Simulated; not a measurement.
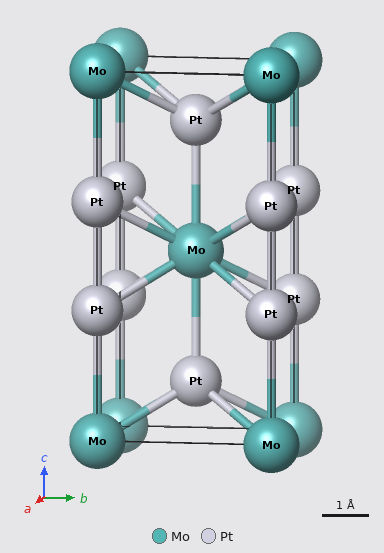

This ball-and-stick model is shown slightly off an axis. Atoms at the boundary of the conventional unit cell (the box) are drawn once for each face, edge or corner they touch.

Cell dimensions are a = 2.75 Å, b = 3.92 Å, c = 8.24 Å, α = 90.00°, β = 90.00°, γ = 90.00°.

### Work out the formula from the picture.

MoPt$_{2}$. The cell holds 2 Mo, 4 Pt, counting shared atoms by their share.

### Give the crystal system and centring.

Body-centred orthorhombic.

### Name the space group.

Immm (No. 71), with Mo on 2a and Pt on 4i.

Origin of the cell: a structure as deposited in the Crystallography Open Database. Earlier steps of the study may have refined or changed the cell and positions. It went into a calculation with the program.

At this level of theory the cell isn't at rest (compressed, at 22 GPa and force components up to 5.1 eV/Å), so its distances can differ from those at equilibrium, the more so the softer the solid.

The PBE single point behind this (3 atoms in its input) needed 5.8 s of wall time on one thread of Arm Neoverse V1, with a peak memory of 0.37 GiB. The host was shared, and the program was a development build.
